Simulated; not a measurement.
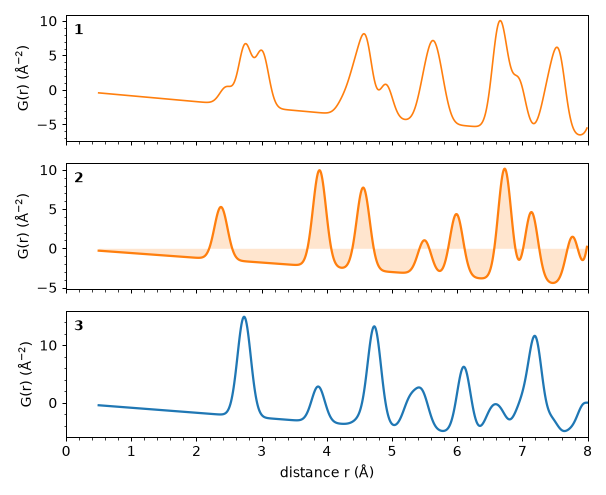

Simulated neutron pair distribution function, G(r) = R(r)/r − 4πρ₀r, summed over the atomic distances of the structure with each pair weighted by the product of the tabulated coherent neutron scattering lengths (natural isotope mix where the element has one); every distance is a Gaussian of σ = 0.10 Å. No termination ripples are included.

Candidate structures:

A. 
```cif
data_structure
_symmetry_space_group_name_H-M 'P6_3/mmc'
_symmetry_Int_Tables_number 194
_cell_length_a 2.7190
_cell_length_b 2.7190
_cell_length_c 9.0197
_cell_angle_alpha 90.000
_cell_angle_beta 90.000
_cell_angle_gamma 120.000
_cell_volume 57.75
loop_
_atom_site_label
_atom_site_type_symbol
_atom_site_symmetry_multiplicity
_atom_site_Wyckoff_symbol
_atom_site_fract_x
_atom_site_fract_y
_atom_site_fract_z
_atom_site_occupancy
Si1 Si 2 a 0.00000 0.00000 0.00000 1
Si2 Si 2 c 0.33333 0.66667 0.25000 1
```

B. 
```
CELL_PARAMETERS angstrom
4.91451 0.00000 0.00000
0.00000 4.91451 0.00000
0.00000 0.00000 4.91451
ATOMIC_POSITIONS crystal
Si 0.00000 0.00000 0.00000
Si 0.50000 0.50000 0.50000
Si 0.25000 0.00000 0.50000
Si 0.75000 0.00000 0.50000
Si 0.50000 0.25000 0.00000
Si 0.50000 0.75000 0.00000
Si 0.00000 0.50000 0.25000
Si 0.00000 0.50000 0.75000
```

C. 
```yaml
crystal:
  lattice:
    - [5.49509, 0.00000, 0.00000]
    - [0.00000, 5.49509, 0.00000]
    - [0.00000, 0.00000, 5.49509]
  atoms:
    - { symbol: Si, position: [0.50000, 0.00000, 0.50000] }
    - { symbol: Si, position: [0.25000, 0.25000, 0.25000] }
    - { symbol: Si, position: [0.50000, 0.50000, 0.00000] }
    - { symbol: Si, position: [0.25000, 0.75000, 0.75000] }
    - { symbol: Si, position: [0.00000, 0.00000, 0.00000] }
    - { symbol: Si, position: [0.75000, 0.25000, 0.75000] }
    - { symbol: Si, position: [0.00000, 0.50000, 0.50000] }
    - { symbol: Si, position: [0.75000, 0.75000, 0.25000] }
```

Origins: A, coordinates from a relaxation with the program, DFT, PBE, plane waves (420 eV) with PAW, scalar-relativistic; the starting structure was generated, so it need not be a known form of this composition; B, the input geometry of an electronic-structure calculation (not necessarily at equilibrium); the starting structure was generated, so it need not be a known form of this composition; C, the geometry relaxed with DFT, revPBE, plane waves (420 eV) with PAW, scalar-relativistic.

### Which PDF belongs to which candidate?

curve 1 is B (Si, first clear peaks at 2.76 Å (Si–Si) and 2.99 Å (Si–Si)); curve 2 is C (Si, first clear peaks at 2.38 Å (Si–Si) and 3.89 Å (Si–Si)); curve 3 is A (Si, first clear peaks at 2.73 Å (Si–Si) and 3.87 Å (Si–Si)).

Run times: 3 timed runs behind this (inputs of 2 to 8 atoms) needed 1.7 to 25 s of wall time each, on 1 to 4 threads (processor not recorded). For example: revPBE relaxation (2 atoms), 1.7 s on 4 threads; PBE relaxation (4 atoms), 25 s on one thread. The times give a sense of scale, and aren't a controlled comparison. The program was a development build.
